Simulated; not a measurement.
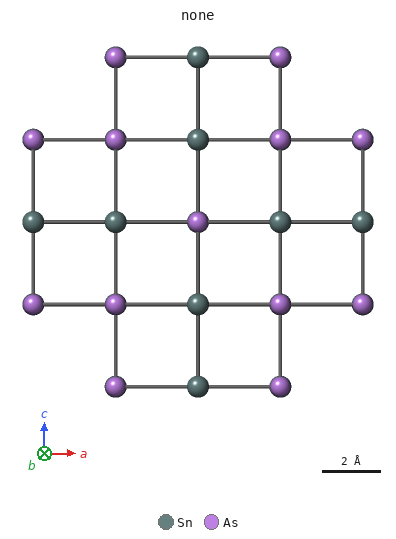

A crystal of SnAs (set up in Fm-3m), relaxed (cell and atoms) with several dispersion corrections. The picture shows the result with none. The picture is a ball-and-stick view of the conventional cell (4 times the calculation's cell), seen along the b axis. Lengths and directions refer to the drawn axes.

Computed with an electronic-structure code: PBEsol, built-in PAW. Settings: plane-wave cutoff 420 eV; k-point mesh 8 × 8 × 8; occupations fermi-dirac; smearing width 0.05 eV; no spin polarisation; cell and atoms relaxed; force threshold 0.01 eV/Å.

| dispersion correction | volume (Å³/atom) | a (Å) |
| --- | --- | --- |
| none | 23.355 | 5.717 |
| D4 | ? | ? |
| D3(BJ)-ATM | 22.565 | 5.652 |
| D3(BJ) | 22.456 | 5.643 |

Question: Fill in the missing row.

Answer: With D4 the volume falls between D3(BJ)-ATM (22.565) and none (23.355). The calculation gives 22.788 Å³/atom (a = 5.670 Å). In order of volume: D3(BJ) < D3(BJ)-ATM < D4 < none; the spread is 4.0 %.

Whether another phase lies lower wasn't checked.

Time and hardware: 4 timed runs behind this (inputs of 2 atoms) took 3.9 to 4.8 s of wall time each, on 2 threads of Arm Neoverse V1. For example: PBEsol cell relaxation, 3.9 s; PBEsol+D3(BJ) cell relaxation, 4.8 s. The times give a sense of scale, and aren't a controlled comparison. The hosts were shared, and the program was a development build.
